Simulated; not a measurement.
Single-point calculation of CoPdO2 (part 2 of 2)

Continued. System: CoPdO2 (R-3m, 4 atoms in the cell). Method: DFT, PBEsol, PAW with the program's default frozen-core files, scalar-relativistic, spin-polarised; cutoff 420 eV, 12×12×12 k-mesh, Fermi–Dirac smearing of 0.08 eV, collinear spins. The structure derives from a Materials Project entry. It belongs to a series of runs on one base structure; here: total moment held at 0 μB, PAW files.

Geometry of the input (Å; fractional positions):
```
1.4317  0.8266  5.9578
-1.4317  0.8266  5.9578
0.0000  -1.6532  5.9578
Co 0.5000  0.5000  0.5000
Pd 0.0000  0.0000  0.0000
O  0.8875  0.8875  0.8875
O  0.1125  0.1125  0.1125
```

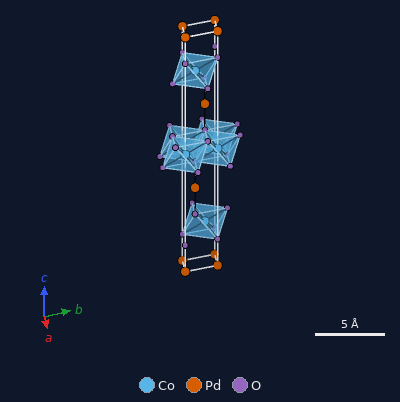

*The structure (polyhedral view of the cell 3 times as large as that of the calculation, set on its symmetry axes, seen at an oblique angle; polyhedra are completed across the faces of the cell). An atom can appear more than once, as a periodic image.*

The program's output, continued
```
SCF iter   1: F=—  HF=-13128.759738 eV  |F-HF|=—  |Δ(HF+E_count)|=         —  Δρ=2.80e-1 (↑2.80e-1 ↓2.80e-1)  dr2=2.02e2  dr2_m=0.00e0  M=0.000 μB ∫|m|=0.000 μB  β_m=0.30  ethr=3.10e-3  ⟨swp⟩=5.6  Hψ=19964  notcnv=0
preconditioner: auto → Kerker (q_TF=auto, 2.777 Å⁻¹)  [metal: Δε(μ)=0.000 eV  Ē_g=10.952 eV  σ=0.080 eV  W_gap=0.00  n_scr=16 (ndim 8)  ℏωp=31.8 eV  f_vac=0.000  D(μ)=3.15/eV (n_scr^D=36)]
spin=Collinear: Kerker preconditioning applied to the charge; magnetization (m = ρ↑ − ρ↓) channel mixes plain (no charge-response kernel on spin).
SCF iter   2: F=—  HF=-13125.327260 eV  |F-HF|=—  |Δ(HF+E_count)|=    3.43e0  Δρ=2.07e-1 (↑2.07e-1 ↓2.07e-1)  dr2=5.46e1  dr2_m=0.00e0  M=0.000 μB ∫|m|=0.000 μB  β_m=0.24  ethr=3.10e-3  ⟨swp⟩=4.0  Hψ=14386  notcnv=0
SCF iter   3: F=—  HF=-13120.373959 eV  |F-HF|=—  |Δ(HF+E_count)|=    4.95e0  Δρ=6.12e-2 (↑6.12e-2 ↓6.12e-2)  dr2=2.63e0  dr2_m=0.00e0  M=0.000 μB ∫|m|=0.000 μB  β_m=0.55  ethr=3.10e-3  ⟨swp⟩=3.0  Hψ=13052  notcnv=0
SCF iter   4: F=—  HF=-13119.828098 eV  |F-HF|=—  |Δ(HF+E_count)|=   5.46e-1  Δρ=3.40e-2 (↑3.40e-2 ↓3.40e-2)  dr2=7.41e-1  dr2_m=0.00e0  M=0.000 μB ∫|m|=0.000 μB  β_m=0.56  ethr=3.10e-3  ⟨swp⟩=2.1  Hψ=10588  notcnv=0  defer=15
SCF iter   5: F=—  HF=-13119.890552 eV  |F-HF|=—  |Δ(HF+E_count)|=   6.25e-2  Δρ=1.83e-2 (↑1.83e-2 ↓1.83e-2)  dr2=5.40e-1  dr2_m=0.00e0  M=0.000 μB ∫|m|=0.000 μB  β_m=0.69  ethr=1.58e-3  ⟨swp⟩=2.0  Hψ=12434  notcnv=0
SCF iter   6: F=—  HF=-13119.802126 eV  |F-HF|=—  |Δ(HF+E_count)|=   8.84e-2  Δρ=7.74e-3 (↑7.74e-3 ↓7.74e-3)  dr2=6.82e-2  dr2_m=0.00e0  M=0.000 μB ∫|m|=0.000 μB  β_m=0.85  ethr=1.15e-3  ⟨swp⟩=2.5  Hψ=7598  notcnv=0
SCF iter   7: F=—  HF=-13119.795205 eV  |F-HF|=—  |Δ(HF+E_count)|=   6.92e-3  Δρ=3.98e-3 (↑3.98e-3 ↓3.98e-3)  dr2=2.76e-2  dr2_m=0.00e0  M=0.000 μB ∫|m|=0.000 μB  β_m=0.85  ethr=1.45e-4  ⟨swp⟩=2.0  Hψ=7723  notcnv=0
SCF iter   8: F=—  HF=-13119.793703 eV  |F-HF|=—  |Δ(HF+E_count)|=   1.50e-3  Δρ=1.86e-3 (↑1.86e-3 ↓1.86e-3)  dr2=7.89e-3  dr2_m=0.00e0  M=0.000 μB ∫|m|=0.000 μB  β_m=0.89  ethr=5.88e-5  ⟨swp⟩=1.0  Hψ=5481  notcnv=0
SCF iter   9: F=—  HF=-13119.793219 eV  |F-HF|=—  |Δ(HF+E_count)|=   4.84e-4  Δρ=7.13e-4 (↑7.13e-4 ↓7.13e-4)  dr2=1.69e-3  dr2_m=0.00e0  M=0.000 μB ∫|m|=0.000 μB  β_m=0.86  ethr=1.68e-5  ⟨swp⟩=1.0  Hψ=5481  notcnv=0
SCF iter  10: F=—  HF=-13119.793049 eV  |F-HF|=—  |Δ(HF+E_count)|=   1.69e-4  Δρ=1.87e-4 (↑1.87e-4 ↓1.87e-4)  dr2=1.28e-4  dr2_m=0.00e0  M=0.000 μB ∫|m|=0.000 μB  β_m=0.88  ethr=3.59e-6  ⟨swp⟩=1.0  Hψ=5481  notcnv=0
SCF iter  11: F=—  HF=-13119.793035 eV  |F-HF|=—  |Δ(HF+E_count)|=   1.42e-5  Δρ=6.58e-5 (↑6.58e-5 ↓6.58e-5)  dr2=2.04e-5  dr2_m=0.00e0  M=0.000 μB ∫|m|=0.000 μB  β_m=0.83  ethr=2.72e-7  ⟨swp⟩=1.0  Hψ=5481  notcnv=0
SCF iter  12: F=—  HF=-13119.793038 eV  |F-HF|=—  |Δ(HF+E_count)|=   2.45e-6  Δρ=8.20e-5 (↑8.20e-5 ↓8.20e-5)  dr2=1.07e-5  dr2_m=0.00e0  M=0.000 μB ∫|m|=0.000 μB  β_m=0.78  ethr=4.34e-8  ⟨swp⟩=2.1  Hψ=6853  notcnv=0
SCF iter  13: F=—  HF=-13119.793037 eV  |F-HF|=—  |Δ(HF+E_count)|=   6.92e-7  Δρ=7.37e-6 (↑7.37e-6 ↓7.37e-6)  dr2=1.44e-7  dr2_m=0.00e0  M=0.000 μB ∫|m|=0.000 μB  β_m=0.89  ethr=2.28e-8  ⟨swp⟩=1.0  Hψ=5481  notcnv=0
SCF iter  14: F=-13119.793037 eV  HF=-13119.793037 eV  |F-HF|=7.34e-8  |Δ(HF+E_count)|=   6.15e-9  Δρ=7.73e-6 (↑7.73e-6 ↓7.73e-6)  dr2=8.59e-8  dr2_m=0.00e0  M=0.000 μB ∫|m|=0.000 μB  ethr=2.13e-10  ⟨swp⟩=7.3  Hψ=30497  notcnv=0
SCF 1 converged in 14 iterations: F = -13119.793037 eV  dr2 = 8.59e-8
  greatest PAW one-centre occupation: 1.000 electrons in one spin orbital (limit 2), on the Co atom at site 0 (counted from 0), in its partial waves of l = 1
SCF converged after 14 iterations
Stability checked in part: among states of this total moment the steps that led to this state did not find it unstable. No probe was made; neither looks for a lower state of another moment (fixed_total_moment; see scf.lower_state_search)
Magnetization: 0.0000 μB (23.5000 up, 23.5000 down)
Absolute magnetization: 0.0000 μB (∫|ρ↑−ρ↓|)
Spin contamination: 0.0000 ħ² per cell (⟨S²⟩ above its minimum at these occupations)
Per-site moments (μB) at R_I (Å): [(0.0, 0.7903550643110046), (0.0, 0.8292565658221992), (0.0, 0.7903550643110047), (0.0, 0.7903550643110046)]
Free energy (F): -13119.793037 eV
Harris-Foulkes:  -13119.793037 eV  (|F-HF|=7.34e-8)
Internal energy: -13119.766431 eV  (E = F + TS)
E sigma→0 (E₀):  -13119.779734 eV
Entropy (-TS):   -0.026606 eV (-6.652 meV/atom)
Fermi energy:    14.151117 (↑ 14.151117, ↓ 14.151117) eV
--- Per-component energies (eV) ---
  E_band       = -519.233400
  E_kinetic    = 1308.885186
  E_local      = -6090.275250  (includes V_loc(G=0)·N_el)
  E_nonlocal   = 772.545295
  E_hartree    = 2484.451977
  E_xc         = -467.848641
  E_vxc        = -598.426022  (∫ρ·V_xc dr)
  E_paw        = -5468.460499  (= ΣΔE_a)
  E_vpaw       = -880.882529  (= ΣTr[D̂ρ^β])
  E_aug_tail   = 0.004937  (compensation charges beyond the density's cutoff)
  E_ewald      = -5659.630956
  E_core_change = 0.561519  (= ΣΔE_core)
  E_smearing   = -0.026606  (= −TS)
  E_closure    = -0.000000  (closes the sum)
  Σ components = -13119.793037   (vs F -13119.793037, Δ=0.00e0)
--- Forces (eV/Å), atoms counted from 1 ---
  atom   1  Co    -0.00000000    -0.00000000    -0.00000000
  atom   2  Pd    -0.00000000     0.00000000     0.00000000
  atom   3  O      0.00000000    -0.00000000    -0.27049071
  atom   4  O      0.00000000     0.00000000     0.27049071
  max |Σ_I F_I| component: 1.11e-16 eV/Å
--- Stress (GPa, compression-positive) ---
       -9.682535       0.000000       0.000000
        0.000000      -9.682535      -0.000000
        0.000000      -0.000000     -10.959838
  P = ⅓ Tr σ = -10.1083 GPa (-101.083 kbar)
--- Band table (eV; the first three rows and the last of 378) ---
  k-point 0 ↑: bands = ["-80.9805", "-70.2462", "-44.4047", "-44.4047", "-44.3418", "-36.3523", "-35.7041", "-35.7041", "-6.6540", "-4.7763", "5.6552", "8.1128", "8.1128", "9.1079", "10.2439", "11.3415", "11.3415", "11.6058", "11.6058", "12.4867", "12.4867", "12.7274", "12.7274", "13.2201", "16.1496", "16.1496", "16.8913", "20.3114", "23.1548"]
  k-point 1 ↑: bands = ["-80.9801", "-70.2448", "-44.4092", "-44.4058", "-44.3411", "-36.3507", "-35.7177", "-35.7075", "-6.5750", "-4.7712", "5.7433", "7.9154", "8.1530", "9.2396", "10.4230", "10.9284", "11.0948", "11.5505", "11.7406", "12.3850", "12.4856", "12.8159", "12.9205", "13.2463", "15.9727", "16.0884", "17.0148", "20.6600", "23.3407"]
  k-point 2 ↑: bands = ["-80.9789", "-70.2411", "-44.4214", "-44.4087", "-44.3392", "-36.3462", "-35.7547", "-35.7167", "-6.3509", "-4.7600", "5.9869", "7.5310", "8.2639", "9.3594", "10.2422", "10.6403", "10.7425", "11.4507", "12.0822", "12.1035", "12.4720", "12.9353", "13.2671", "13.3353", "15.6042", "15.9384", "17.2765", "21.5174", "23.8579"]
  k-point 188 ↓: bands = ["-80.9804", "-70.2462", "-44.4047", "-44.4047", "-44.3418", "-36.3523", "-35.7041", "-35.7041", "-6.4969", "-5.0296", "6.8438", "8.2162", "8.2162", "8.4005", "9.1394", "10.7264", "10.7264", "11.6143", "11.6143", "12.6389", "12.6389", "13.3589", "13.3589", "13.6841", "15.8541", "15.8541", "18.1180", "19.1508", "23.1313"]
```

File rho_z.tsv
```
# z_ang	rho[e/angstrom^3]	rho_spin[e/angstrom^3]
# format = dft-planar-average/11
# lattice	1.431689907	0.826586553	5.957771576
# lattice	-1.431689907	0.826586553	5.957771576
# lattice	0.000000000	-1.653173107	5.957771576
# sites	4
# site	27	0.000000000	0.000000000	8.936657364
# site	46	0.000000000	0.000000000	0.000000000
# site	8	0.000000000	0.000000000	15.862995781
# site	8	0.000000000	0.000000000	2.010318947
0.000000	1.576225e0	0.000000e0
0.309144	1.531904e0	0.000000e0
0.618288	1.401844e0	0.000000e0
0.927432	1.200440e0	0.000000e0
1.236576	9.675003e-1	0.000000e0
1.545720	7.693754e-1	0.000000e0
1.854864	6.805589e-1	0.000000e0
2.164009	7.560029e-1	0.000000e0
2.473153	9.973170e-1	0.000000e0
2.782297	1.297424e0	0.000000e0
3.091441	1.439627e0	0.000000e0
3.400585	1.297424e0	0.000000e0
3.709729	9.973170e-1	0.000000e0
4.018873	7.560029e-1	0.000000e0
4.328017	6.805589e-1	0.000000e0
4.637161	7.693754e-1	0.000000e0
4.946305	9.675003e-1	0.000000e0
5.255449	1.200440e0	0.000000e0
5.564593	1.401844e0	0.000000e0
5.873737	1.531904e0	0.000000e0
```

File v_z.tsv
```
# z_ang	v_es[eV]	v_tot_up[eV]	v_tot_dn[eV]
# format = dft-planar-average/11
# xc	pbesol
# density_cutoff_ev	1680
# datasets	Co=:simpson_from_first_knot:soft:shift=-648408	Pd=:simpson_from_first_knot:soft:shift=-946360	O=:simpson_from_first_knot:soft:shift=-234619
# lattice	1.431689907	0.826586553	5.957771576
# lattice	-1.431689907	0.826586553	5.957771576
# lattice	0.000000000	-1.653173107	5.957771576
# sites	4
# site	27	0.000000000	0.000000000	8.936657364
# site	46	0.000000000	0.000000000	0.000000000
# site	8	0.000000000	0.000000000	15.862995781
# site	8	0.000000000	0.000000000	2.010318947
0.000000	2.541507e0	-1.146345e1	-1.146345e1
0.309144	2.932868e0	-1.097462e1	-1.097462e1
0.618288	4.028282e0	-9.603225e0	-9.603225e0
0.927432	5.467123e0	-7.755959e0	-7.755959e0
1.236576	6.651791e0	-6.090651e0	-6.090651e0
1.545720	7.538223e0	-4.709720e0	-4.709720e0
1.854864	8.354752e0	-3.433048e0	-3.433048e0
2.164009	9.083146e0	-2.332526e0	-2.332526e0
2.473153	9.469399e0	-1.716611e0	-1.716611e0
2.782297	9.426452e0	-1.664073e0	-1.664073e0
3.091441	9.368162e0	-1.700780e0	-1.700780e0
3.400585	9.426452e0	-1.664073e0	-1.664073e0
3.709729	9.469399e0	-1.716611e0	-1.716611e0
4.018873	9.083146e0	-2.332526e0	-2.332526e0
4.328017	8.354752e0	-3.433048e0	-3.433048e0
4.637161	7.538223e0	-4.709720e0	-4.709720e0
4.946305	6.651791e0	-6.090651e0	-6.090651e0
5.255449	5.467123e0	-7.755959e0	-7.755959e0
5.564593	4.028282e0	-9.603225e0	-9.603225e0
5.873737	2.932868e0	-1.097462e1	-1.097462e1
```

Summary

| quantity | value |
| --- | --- |
| outcome | converged |
| space group (tolerance 0.01 Å) | R-3m (166) |
| electrons treated | 47 |
| free energy | −13119.7930 eV |
| Fermi energy | 14.151 eV |
| net moment of the cell | 0.00 μB |
| integrated absolute moment | 0.00 μB |
| pressure | −10.11 GPa |
| largest force (length of the vector) | 0.270 eV/Å |
| hardware | 2 threads of AMD EPYC (Zen 5), 32 GiB of memory available, shared host |
| wall time | 3.7 s (CPU time 7.2 s) |
| peak memory | 0.62 GiB |

Notes

Warnings of the run: the SCF threshold is looser than advised for the printed stress. The cell is under a tension of 10.1 GPa at this level, so it is not at its volume of zero pressure.
